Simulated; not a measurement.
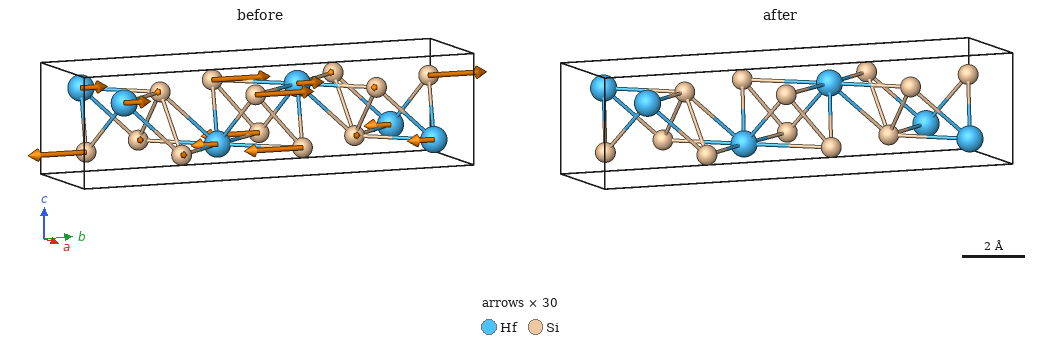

The structure of solid HfSi2 (a generated structure, set up in Cmcm) before (left) and after (right) a relaxation, at one scale. The orange arrows give the displacements (the part carried along by the change of the cell is left out), magnified 30 times.

The picture is a ball-and-stick view of the conventional cell (2 times the calculation's cell), seen slightly off an axis. Lengths and directions refer to the drawn axes.

Case: Ti → Hf on all its sites, cell and atoms relaxed.

The calculation used DFT PBEsol, scalar-relativistic, plane waves, PAW. Set-up: plane-wave cutoff 420 eV; k-point mesh 10 × 10 × 10; occupations gaussian; smearing width 0.1 eV; no spin polarisation; cell and atoms relaxed; force threshold 0.01 eV/Å; at most 60 steps.

Summarise the run.

After 4 accepted moves (5 points after the start) the energy has fallen by 27.4 meV per atom. The largest force component goes from 0.34 to 0.0048 eV/Å. Pressure: 7.10 GPa at the start and 0.02 GPa at the end. At 1 point the geometry stayed and the basis and grid were re-selected for the new cell (energy shift of 0.3 meV per atom at most each time). The largest moves relative to the cell, 0.069 Å, are those of Si atoms. Largest moves by element: Si 0.069 Å, Hf 0.032 Å. Cell: a 3.609 → 3.650 Å (+1.1 %), b 13.698 → 14.342 Å (+4.7 %), c 3.649 → 3.636 Å (−0.3 %). Volume +5.5 %. Some distances before and after: Hf–Hf 3.348 → 3.511 Å, Hf–Si 2.865 → 2.931 Å, Hf–Si 2.712 → 2.768 Å, Si–Si 2.455 → 2.411 Å. The space group stays Cmcm (No. 63).

The PBEsol cell relaxation behind this (6 atoms in its input) took 4.8 min of wall time on one thread of Arm Neoverse V1, with a peak memory of 0.76 GiB. Launch command: `dft run input.yaml --threads 1 --pin off --max-ram 2560MiB --backend cpu --events-out ev --progress --plain --runs-dir out`. The host was shared with other jobs. The program was a development build.
